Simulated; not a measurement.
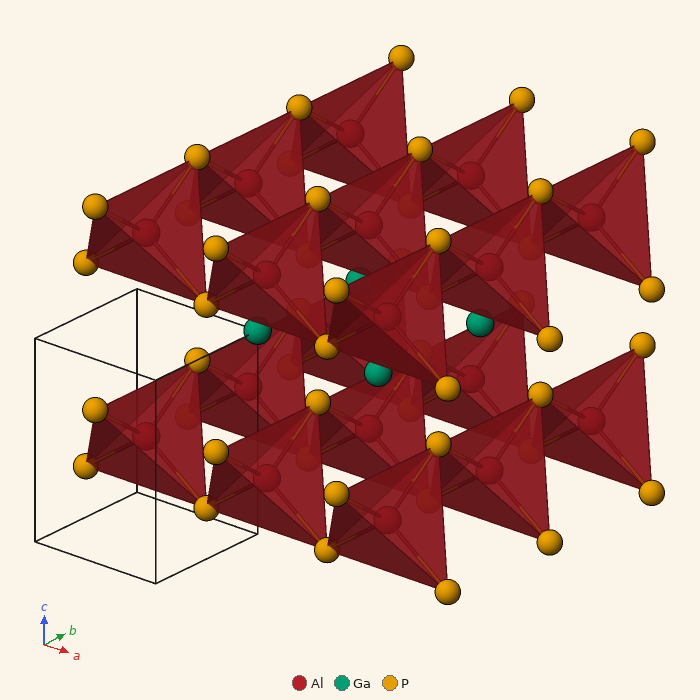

Polyhedra are drawn about Al (bonds: Al–P below 2.7 Å); other atoms are plain spheres.

AlGaP2 (space group P-4m2, No. 115). Coordinates: the end point of a relaxation with DFT PBEsol, scalar-relativistic, plane waves, PAW.

> What figure surrounds each Al atom, and what does it share with the other drawn polyhedra?

Al: AlP4 tetrahedron, sharing corners with four neighbours.

> How do these polyhedra hang together as a whole?

They form layers of corner-sharing tetrahedra parallel to (001). Their corner atoms also have Ga as close neighbours (those links are not drawn).

> How far apart are the centres of linked polyhedra?

Centre to centre across a shared corner: 3.86 Å.

Timing: a run of the PBEsol cell relaxation behind this (4 atoms in its input) took 46 s (wall time) on one thread of Arm Neoverse V2, with a peak memory of 0.48 GiB. The host was shared, and the program was a development build.
